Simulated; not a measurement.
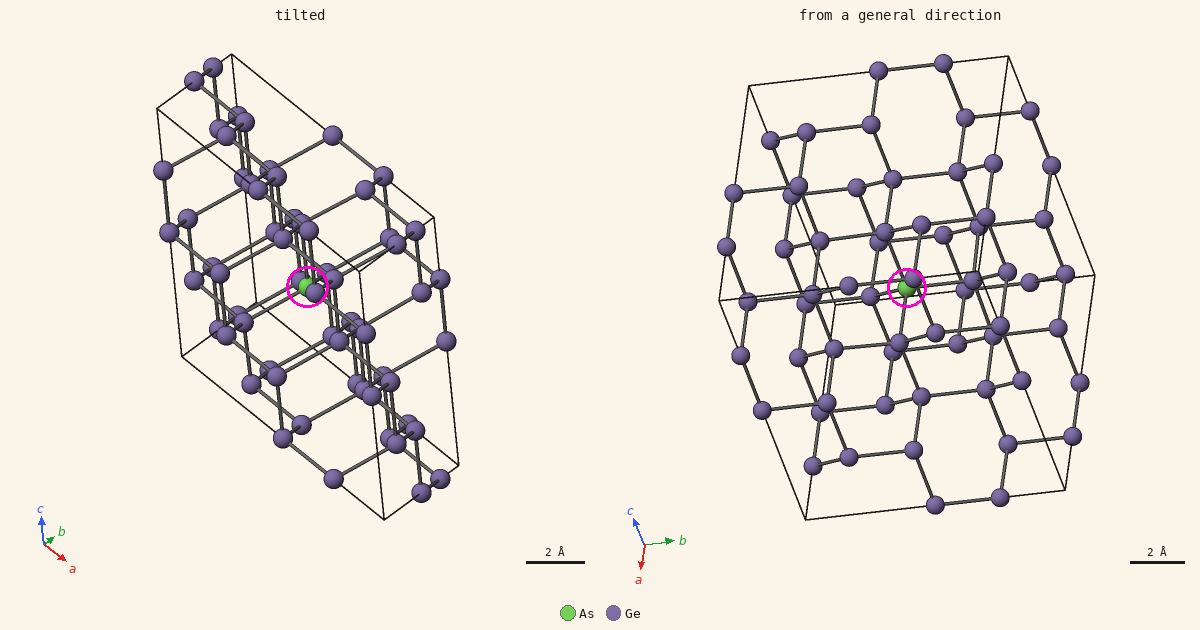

Crystal structure, ball-and-stick style, seen slightly off an axis and from a general direction. The edges of the supercell are marked. The host is Ge, in a cell of 32 sites, and the cell is neutral. A ring marks the defect's site.

### What imperfection does the supercell contain?

Arsenic on a germanium site (a substitutional impurity). It is bonded to four Ge in a tetrahedral arrangement at about 2.5 Å.

The atoms were relaxed in the host's cell with the program, DFT PBE, scalar-relativistic, plane waves, PAW.

Timing: the PBE relaxation behind this (32 atoms in its input) took 61 s on 4 threads of virtual AMD Turin (Zen 5), with a peak memory of 3.5 GiB. The machine was shared with other jobs. The program was a development build.
